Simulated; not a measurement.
## What a change does: geometry relaxation on Pt$_{3}$Te$_{4}$

System: Pt$_{3}$Te$_{4}$ (R-3m, 7 atoms in the cell).
Method of run A: Kohn-Sham DFT of a periodic cell, r2SCAN, built-in PAW, no spin polarisation.

The structure derives from an entry of the Crystallography Open Database. Text and figures count atoms from 1; the logs count them from 0 in places.

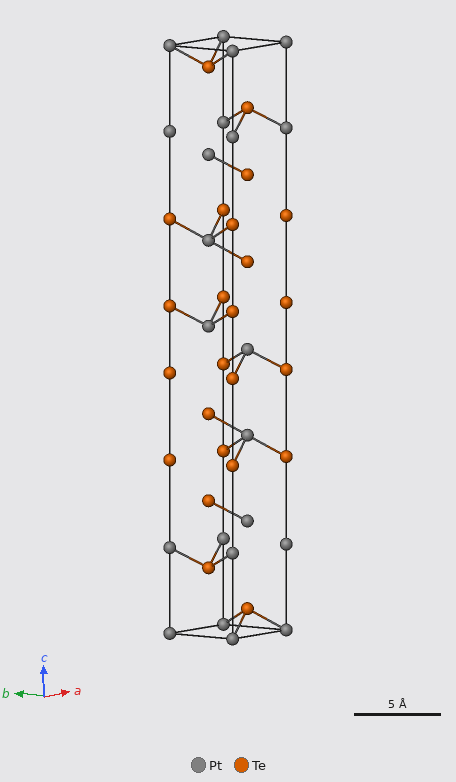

Figure 1. The input geometry (ball-and-stick view of the cell 3 times as large as that of the calculation, set on its symmetry axes, seen at an oblique angle).

**Input file, run A**
```yaml
crystal:
  lattice:
    - [1.994, 1.1512364368, 11.7966666667]
    - [-1.994, 1.1512364368, 11.7966666667]
    - [0.0, -2.3024728735, 11.7966666667]
  atoms:
    - { symbol: Pt, position: [0.854, 0.854, 0.854] }
    - { symbol: Pt, position: [0.146, 0.146, 0.146] }
    - { symbol: Pt, position: [0.0, 0.0, 0.0] }
    - { symbol: Te, position: [0.705, 0.705, 0.705] }
    - { symbol: Te, position: [0.295, 0.295, 0.295] }
    - { symbol: Te, position: [0.557, 0.557, 0.557] }
    - { symbol: Te, position: [0.443, 0.443, 0.443] }
hamiltonian:
  xc: r2scan
  pseudopotentials: { kind: paw }
kpoints:
  mp_grid: { grid: [8, 8, 8] }
scf:
  occupations: { method: fermi_dirac, width: 0.05 }
output:
  forces: true
  stress: true
  eigenvalues: true
relax:
  f_tol: 0.01
  max_steps: 40
  cell: { stress_tol: 0.05 }
```

Command:
```bash
dft run input.yaml --threads 4 --pin off --max-ram 11264MiB --backend cpu --events-out ev --progress --plain --runs-dir out
```

Hardware: 4 threads of AMD EPYC (Zen 3), 189 GiB of memory available, shared host.

**Output, shortened to warnings, some set-up lines, iterations and results (run A)**
```
Basis set: ecut = 500 eV, 4117 PW (Γ), FFT grids on a1−a3, a2−a3, a3, exchange–correlation on 120×120×360 points (64 copies of the dense FFT grid, shifted against one another)
Symmetry: 12 space group operations
k-points: 65 of 512
Initial density: superposition of atomic densities (neutral atoms: chi_scale 0, normalization atom), corrected by the library's trained network
[...]
SCF iter   1: F=—  HF=-65592.405205 eV  |F-HF|=—  |Δ(HF+E_count)|=         —  Δρ=8.90e-3  dr2=1.99e-1  dr2_τ=9.96e-2  ethr=1.77e-3  ⟨swp⟩=6.1  Hψ=17297  notcnv=0  defer=37
SCF iter   2: F=—  HF=-65592.480778 eV  |F-HF|=—  |Δ(HF+E_count)|=   7.56e-2  Δρ=8.60e-3  dr2=1.70e-1  dr2_τ=2.95e-2  ethr=1.68e-4  ⟨swp⟩=3.0  Hψ=9696  notcnv=0  defer=303
SCF iter   3: F=—  HF=-65592.448019 eV  |F-HF|=—  |Δ(HF+E_count)|=   3.28e-2  Δρ=1.17e-3  dr2=2.37e-3  dr2_τ=4.17e-4  ethr=1.44e-4  ⟨swp⟩=2.1  Hψ=6262  notcnv=0  defer=303
SCF iter   4: F=—  HF=-65592.448211 eV  |F-HF|=—  |Δ(HF+E_count)|=   1.92e-4  Δρ=3.84e-4  dr2=2.56e-4  dr2_τ=5.54e-5  ethr=2.01e-6  ⟨swp⟩=2.0  Hψ=8191  notcnv=0  defer=303
SCF iter   5: F=—  HF=-65592.448248 eV  |F-HF|=—  |Δ(HF+E_count)|=   3.68e-5  Δρ=9.58e-5  dr2=1.44e-5  dr2_τ=3.16e-6  ethr=2.17e-7  ⟨swp⟩=2.0  Hψ=7938  notcnv=0  defer=303
[... 46 lines ...]
SCF iter   4: F=—  HF=-65592.570706 eV  |F-HF|=—  |Δ(HF+E_count)|=   7.67e-9  Δρ=1.28e-6  dr2=3.19e-9  dr2_τ=1.02e-9  ethr=5.80e-11  ⟨swp⟩=2.0  Hψ=8038  notcnv=0
SCF iter   5: F=—  HF=-65592.570706 eV  |F-HF|=—  |Δ(HF+E_count)|=  3.49e-10  Δρ=3.25e-7  dr2=2.58e-10  dr2_τ=4.35e-11  ethr=2.71e-12  ⟨swp⟩=2.0  Hψ=7343  notcnv=0
SCF iter   6: F=-65592.570706 eV  HF=-65592.570706 eV  |F-HF|=0.00e0  |Δ(HF+E_count)|=  8.73e-11  Δρ=1.04e-7  dr2=1.72e-11  dr2_τ=4.65e-12  ethr=1.00e-12  ⟨swp⟩=6.1  Hψ=18952 …
SCF 7 converged in 6 iterations: F = -65592.570706 eV  dr2 = 1.72e-11
relax step   7: F+E_penalty+E_count = -65592.57070598 eV  Δ(F+E_penalty+E_count) = -2.402e-3 eV  max|allowed force component| = 1.724e-3 eV/Å  Δτ_max = 0.0000 Å  P = +0.011 …
basis re-selected at this cell: Δ(F+E_penalty+E_count) = -2.402e-3 eV, ΔP = +0.010 GPa vs the last step (what re-selecting the basis moved, of the pressure what is left beyond the Pulay correction that the steps carried, after the strain that the cell walked since its last selection, with what the …
SCF converged after 6 iterations
Free energy (F): -65592.570706 eV
Harris-Foulkes:  -65592.570706 eV  (|F-HF|=0.00e0)
Internal energy: -65592.551488 eV  (E = F + TS)
E sigma→0 (E₀):  -65592.561097 eV
Entropy (-TS):   -0.019218 eV (-2.745 meV/atom)
Fermi energy:    13.191223 eV
--- Per-component energies (eV) ---
  E_band       = -1825.306274
  E_kinetic    = 2637.751258
  E_local      = -12497.314102  (includes V_loc(G=0)·N_el)
  E_nonlocal   = -637.641839
  E_hartree    = 6251.985745
  E_xc         = -1212.684101
  E_vxc        = -1462.625032  (∫ρ·V_xc dr)
  E_paw        = -47187.227122  (= ΣΔE_a)
  E_vpaw       = -2462.100732  (= ΣTr[D̂ρ^β])
  E_aug_tail   = 0.000307  (compensation charges beyond the density's cutoff)
  E_vtau       = 92.652462  (kinetic-family band-sum trace: ∫τ·v_τ [+ j·A + Jᵃ·Aᵃ] dr)
  E_ewald      = -12947.866572
  E_core_change = 0.444939  (= ΣΔE_core)
  E_smearing   = -0.019218  (= −TS)
  E_closure    = 0.000000  (closes the sum)
  Σ components = -65592.570706   (vs F -65592.570706, Δ=0.00e0)
--- Forces (eV/Å), atoms counted from 1 ---
  atom   1  Pt    -0.00000000    -0.00000000    -0.00025117
  atom   2  Pt     0.00000000     0.00000000     0.00025117
  atom   3  Pt     0.00000000     0.00000000    -0.00000000
  atom   4  Te     0.00000000    -0.00000000    -0.00172445
  atom   5  Te    -0.00000000     0.00000000     0.00172445
  atom   6  Te    -0.00000000    -0.00000000    -0.00071308
  atom   7  Te     0.00000000     0.00000000     0.00071308
  max |Σ_I F_I| component: 3.25e-19 eV/Å
--- Stress (GPa, compression-positive) ---
        0.005849       0.000000       0.000000
        0.000000       0.005849       0.000000
        0.000000       0.000000       0.019931
  P = ⅓ Tr σ = 0.0105 GPa (0.105 kbar)
--- Relaxed structure (6 steps of the walk, 6 accepted, 1 SCFs on fresh bases) ---
[...]
```

Run B used a changed input.

**The two runs side by side**

| quantity | run A | run B |
| --- | --- | --- |
| outcome | converged | converged |
| free energy per atom (eV) | −9370.3672 | −9149.4991 |
| energy per atom, smearing taken to zero (eV) | −9370.3659 | −9149.4977 |
| gap on the mesh (eV) | 0.00 | 0.00 |
| pressure (GPa) | 0.01 | −0.01 |
| volume per atom (Å³) | 24.51 | 22.67 |
| largest force (eV/Å) | 0.002 | 0.006 |
| SCF iterations | 42 | 55 |
| irreducible k-points | 65 | 65 |
| wall time (shared host) | 3.2 min | 1.7 min |

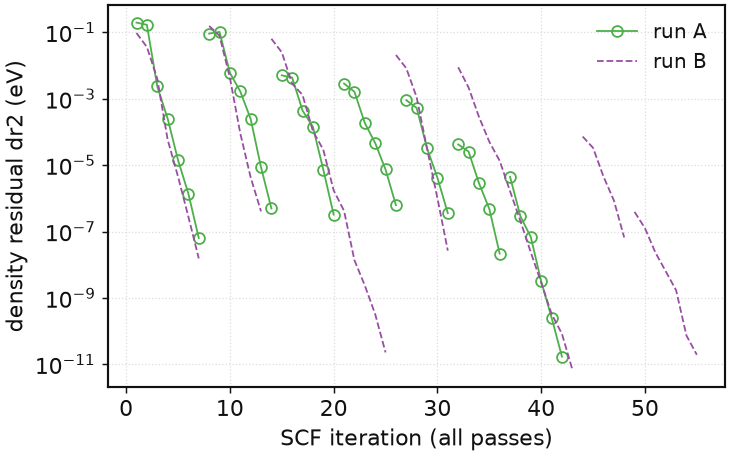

Figure 2. Convergence of the two runs: density residual dr2 against the SCF iteration. A break in a curve parts two SCF passes. Run A takes 42 iterations in all, and run B takes 55.

Which change of the input explains these differences?

The change (lines with − go, lines with + come):
```diff
-  xc: r2scan
+  xc: lda
```

The total energies belong to different methods, so their difference says nothing on which is more stable or more accurate. The volume per atom goes from 24.51 to 22.67 Å³. The functional changes from r2SCAN to LDA. The SCF takes 55 iterations over all geometry steps against 42. The default cutoff goes from 500 to 420 eV with the change. On the same kind of shared host run B took about 0.55 times as long.

**Output, shortened to warnings, some set-up lines, iterations and results (run B)**
```
Basis set: ecut = 420 eV, 3183 PW (Γ), FFT grids on a1−a3, a2−a3, a3
Symmetry: 12 space group operations
k-points: 65 of 512
Initial density: superposition of atomic densities (neutral atoms: chi_scale 0, normalization atom), corrected by the library's trained network
[...]
SCF iter   1: F=—  HF=-64046.416209 eV  |F-HF|=—  |Δ(HF+E_count)|=         —  Δρ=6.34e-3  dr2=9.65e-2  ethr=1.77e-3  ⟨swp⟩=6.1  Hψ=17204  notcnv=0  defer=24
SCF iter   2: F=—  HF=-64046.409949 eV  |F-HF|=—  |Δ(HF+E_count)|=   6.26e-3  Δρ=3.66e-3  dr2=3.66e-2  ethr=8.18e-5  ⟨swp⟩=3.0  Hψ=9158  notcnv=0  defer=298
SCF iter   3: F=—  HF=-64046.399761 eV  |F-HF|=—  |Δ(HF+E_count)|=   1.02e-2  Δρ=1.32e-3  dr2=4.07e-3  ethr=3.11e-5  ⟨swp⟩=2.0  Hψ=7854  notcnv=0  defer=298
SCF iter   4: F=—  HF=-64046.398498 eV  |F-HF|=—  |Δ(HF+E_count)|=   1.26e-3  Δρ=1.75e-4  dr2=5.94e-5  ethr=3.45e-6  ⟨swp⟩=2.0  Hψ=7356  notcnv=0  defer=298
SCF iter   5: F=—  HF=-64046.398459 eV  |F-HF|=—  |Δ(HF+E_count)|=   3.89e-5  Δρ=5.12e-5  dr2=4.56e-6  ethr=5.03e-8  ⟨swp⟩=2.0  Hψ=7411  notcnv=0  defer=298
[... 59 lines ...]
SCF iter   5: F=—  HF=-64046.493593 eV  |F-HF|=—  |Δ(HF+E_count)|=  5.53e-10  Δρ=4.35e-7  dr2=1.72e-9  ethr=5.42e-12  ⟨swp⟩=1.0  Hψ=4615  notcnv=0
SCF iter   6: F=—  HF=-64046.493593 eV  |F-HF|=—  |Δ(HF+E_count)|=  2.04e-10  Δρ=1.30e-7  dr2=7.38e-11  ethr=1.46e-12  ⟨swp⟩=1.9  Hψ=5025  notcnv=0
SCF iter   7: F=-64046.493593 eV  HF=-64046.493593 eV  |F-HF|=2.91e-11  |Δ(HF+E_count)|=  1.46e-11  Δρ=5.54e-8  dr2=1.95e-11  ethr=1.00e-12  ⟨swp⟩=4.6  Hψ=14708  notcnv=0
SCF 7 converged in 7 iterations: F = -64046.493593 eV  dr2 = 1.95e-11
relax step   7: F+E_penalty+E_count = -64046.49359283 eV  Δ(F+E_penalty+E_count) = +1.119e-3 eV  max|allowed force component| = 5.964e-3 eV/Å  Δτ_max = 0.0000 Å  P = -0.009 …
basis re-selected at this cell: Δ(F+E_penalty+E_count) = +1.119e-3 eV, ΔP = +0.002 GPa vs the last step (what re-selecting the basis moved, of the pressure what is left beyond the Pulay correction that the steps carried, after the strain that the cell walked since its last selection, with what the …
SCF converged after 7 iterations
Free energy (F): -64046.493593 eV
Harris-Foulkes:  -64046.493593 eV  (|F-HF|=2.91e-11)
Internal energy: -64046.473707 eV  (E = F + TS)
E sigma→0 (E₀):  -64046.483650 eV
Entropy (-TS):   -0.019885 eV (-2.841 meV/atom)
Fermi energy:    14.462014 eV
--- Per-component energies (eV) ---
  E_band       = -1592.010204
  E_kinetic    = 2653.037247
  E_local      = -11370.324696  (includes V_loc(G=0)·N_el)
  E_nonlocal   = -599.059881
  E_hartree    = 5739.288715
  E_xc         = -1282.005871
  E_vxc        = -1334.828623  (∫ρ·V_xc dr)
  E_paw        = -45575.655335  (= ΣΔE_a)
  E_vpaw       = -2419.411184  (= ΣTr[D̂ρ^β])
  E_aug_tail   = -0.000271  (compensation charges beyond the density's cutoff)
  E_ewald      = -13615.859869
  E_core_change = 4.106253  (= ΣΔE_core)
  E_smearing   = -0.019885  (= −TS)
  E_closure    = 0.000000  (closes the sum)
  Σ components = -64046.493593   (vs F -64046.493593, Δ=0.00e0)
--- Forces (eV/Å), atoms counted from 1 ---
  atom   1  Pt    -0.00000000    -0.00000000    -0.00596432
  atom   2  Pt     0.00000000     0.00000000     0.00596432
  atom   3  Pt     0.00000000     0.00000000    -0.00000000
  atom   4  Te     0.00000000    -0.00000000    -0.00296663
  atom   5  Te    -0.00000000     0.00000000     0.00296663
  atom   6  Te     0.00000000     0.00000000     0.00301990
  atom   7  Te    -0.00000000    -0.00000000    -0.00301990
  max |Σ_I F_I| component: 8.67e-19 eV/Å
--- Stress (GPa, compression-positive) ---
       -0.010599       0.000000       0.000000
        0.000000      -0.010599       0.000000
        0.000000       0.000000      -0.004899
  P = ⅓ Tr σ = -0.0087 GPa (-0.087 kbar)
--- Relaxed structure (6 steps of the walk, 4 accepted, 1 SCFs on fresh bases) ---
[...]
```

For both runs: Spin–orbit coupling is left out, which matters for Pt.
